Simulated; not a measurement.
Start from this file.

```yaml
crystal:
  lattice:
    - [3.23002, 0.00000, 0.00000]
    - [-1.61501, 2.79728, 0.00000]
    - [0.00000, 0.00000, 5.21430]
  atoms:
    - { symbol: Zn, position: [0.33333, 0.66667, 0.00158] }
    - { symbol: Zn, position: [0.66667, 0.33333, 0.50158] }
    - { symbol: O, position: [0.33333, 0.66667, 0.38052] }
    - { symbol: O, position: [0.66667, 0.33333, 0.88052] }
```

### Describe what this structure looks like.

The stoichiometry is ZnO. Space group: P6_3mc (No. 186). Lattice: primitive hexagonal. The structure is of the kind named wurtzite. One cell contains 2 Zn, 2 O, 4 atoms in all. About every Zn there are four O in a tetrahedral arrangement at 1.97 to 1.98 Å. About every O there are four Zn in a tetrahedral arrangement at 1.97 to 1.98 Å. The bonds build a three-dimensional framework.

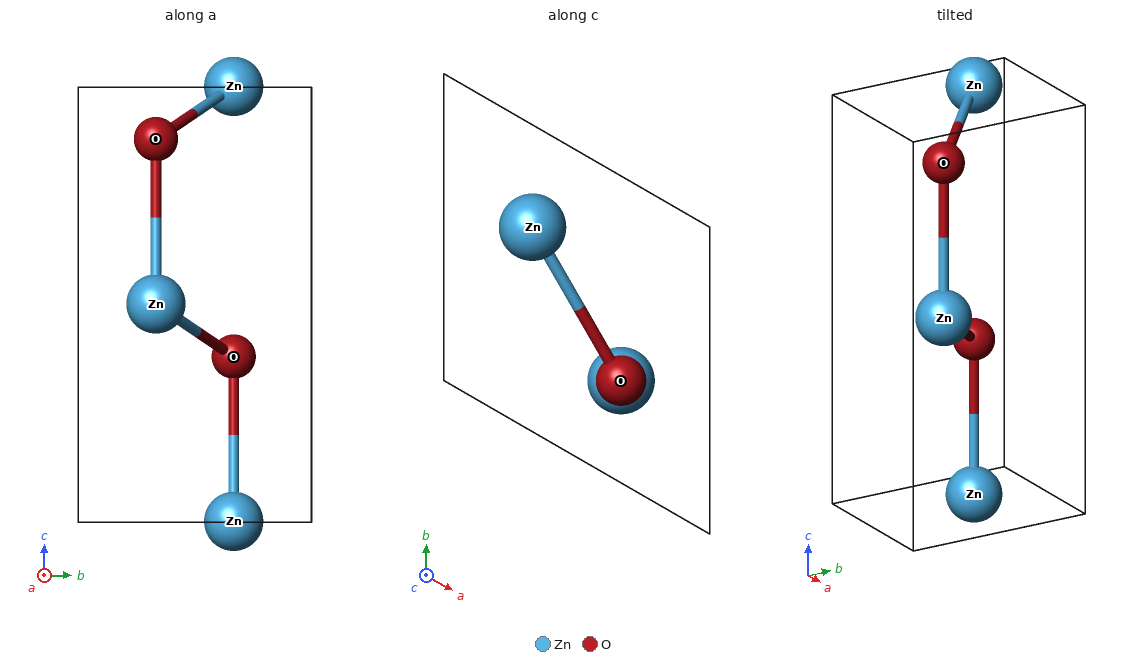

Drawn in the ball-and-stick manner and seen along the a axis, along the c axis and slightly off an axis. The frame is the conventional unit cell; atoms at its boundary are shown with their periodic copies. Colours: zinc blue, oxygen red.

The initial geometry was a measured structure from the Crystallography Open Database. Cell shown after relaxation with DFT PBEsol, scalar-relativistic, plane waves, PAW.

Timing: the PBEsol cell relaxation behind this (4 atoms in its input) took 22 s on one thread of Intel Xeon Platinum 8259CL (Skylake/Cascade Lake), with a peak memory of 0.45 GiB. The command was `dft run input.yaml --threads 1 --pin off --max-ram 3072MiB --backend cpu --events-out ev --progress --plain --runs-dir out`. The host was shared with other jobs. The program was a development build.
